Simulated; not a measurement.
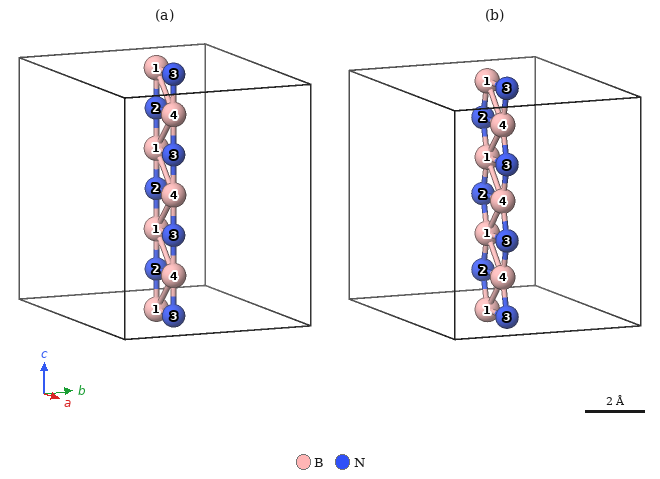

The structure of a wire of composition BN before (left) and after (right) a relaxation, at one scale.

Style: ball-and-stick. Shown: the 3 repeat of the cell, with the vacuum cut short, slightly off an axis.

Case: ladder chain of atoms.

The calculation used DFT r2SCAN, scalar-relativistic, plane waves, PAW.

The input:
```yaml
crystal:
  lattice:
    - [10.5, 0.0, 0.0]
    - [0.0, 9.3, 0.0]
    - [0.0, 0.0, 2.8134262098]
  atoms:
    - { symbol: B, position: [0.4296643448, 0.5, 0.0], spin: 0.5 }
    - { symbol: "N", position: [0.4296643448, 0.5, 0.5], spin: 0.5 }
    - { symbol: "N", position: [0.5703356552, 0.5, 0.0], spin: 0.5 }
    - { symbol: B, position: [0.5703356552, 0.5, 0.5], spin: 0.5 }
basis:
  ecutwfc: 500
kpoints:
  mp_grid: { grid: [1, 1, 23] }
hamiltonian:
  xc: r2scan
scf:
  occupations: { method: gaussian, width: 0.05 }
output:
  forces: true
  stress: true
  eigenvalues: true
  populations: true
  write_density: true
  write_potential: true
  elf: true
  volumetric_format: npy
magnetization:
  spin_polarized: true
relax:
  adjacent_minimum: "off"
  f_tol: 0.01
  max_steps: 45
  cell: { fix: [a, b, alpha, beta, gamma], stress_tol: 0.03 }
```

Command:
```bash
dft run input.yaml --threads 2 --pin off --max-ram 5120MiB --backend cpu --events-out ev --progress --plain --runs-dir out
```

**Describe what moved and what it gained.**

The energy falls by 1.705 eV per cell of the calculation in 6 accepted moves (7 points after the start). The largest force component goes from 6.3 to 0.0045 eV/Å. At 1 point the geometry stayed and the basis and grid were re-selected for the new cell (energy shift of 0.7 meV per cell of the calculation at most each time). The largest moves relative to the structure's centre, 0.29 Å, are those of N2 and N3. Largest moves by element: N 0.29 Å, B 0.08 Å. Along the periodic axis the drawn cell goes c 8.440 → 7.992 Å (−5.3 %). Among the contacts that change: B1–N3 1.477 → 1.694 Å, B1–B4 2.040 → 1.878 Å, B1–N2 1.407 → 1.383 Å. Among the angles between lasting bonds that change: N3–B4–N3 180.0° → 148.9°, B4–N3–B4 180.0° → 148.9°, B1–B4–N3 133.6° → 150.7°. The program noted that the starting moments weren't kept. The run took 6.9 min on 2 threads of Intel(R) Xeon(R) Processor @ 2.50GHz (Skylake/Cascade Lake) (shared host), peak memory 1.2 GiB.
